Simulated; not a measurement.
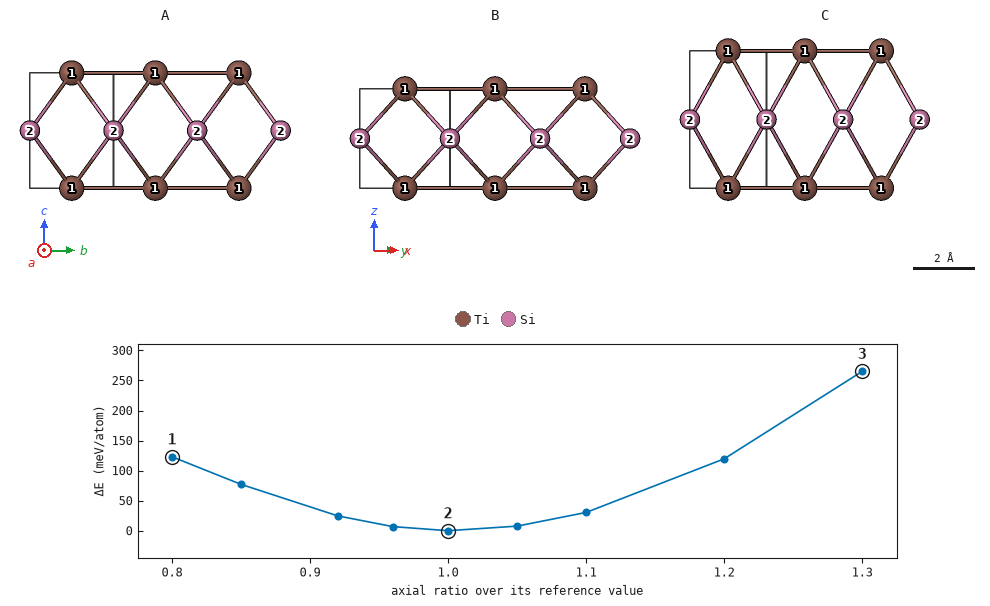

A scan of solid TiSi (Cmmm): the ratio of the cell's length along z to its lengths across, counted as 1 for the reference, is changed at fixed volume (a c/a path), with the atoms kept at their fractional coordinates. x, y and z are the Cartesian axes of the input. The frames are shuffled; the numbered points of the plot belong to them. Style: ball-and-stick. Shown: the cell of the calculation, repeated 3 × 3 × 1 with one cell outlined, along the a axis.

Computed with an electronic-structure code, DFT PBEsol, scalar-relativistic, plane waves, PAW. Set-up: plane-wave cutoff 420 eV; k-point mesh 20 × 20 × 14; occupations gaussian; smearing width 0.15 eV; no spin polarisation. Energies (free energies at the smearing named) are counted from the cell as listed in its source, which wasn't relaxed.

Question: Match the frames to the points.

Answer: Point 1 is frame B (the relative ratio 0.80, 123.0 meV/atom); 2 is frame A (the relative ratio 1.00, 0.0 meV/atom); 3 is frame C (the relative ratio 1.30, 265.2 meV/atom). The lowest computed point lies at the relative ratio 1.00 (0.0 meV/atom). The end points stand at 123.0 meV/atom (0.80) and 265.2 meV/atom (1.30). The unrelaxed reference is under a pressure of −4.3 GPa. The distortion keeps the space group Cmmm. At the relative ratio 1.30 the cell of the drawing goes a 2.790 → 2.556 Å, b 2.790 → 2.556 Å, c 3.804 → 4.531 Å.

Timing: 9 of the runs behind this (PBEsol single point; inputs of 2 atoms) took 8 to 11 s of wall time each (median 11 s), on one thread of Intel Xeon 6975P-C (Granite Rapids). Launch command: `dft run input.yaml --threads 1 --pin off --max-ram 2560MiB --backend cpu --events-out ev --progress --plain --runs-dir out`. The hosts were shared, and the program was a development build.
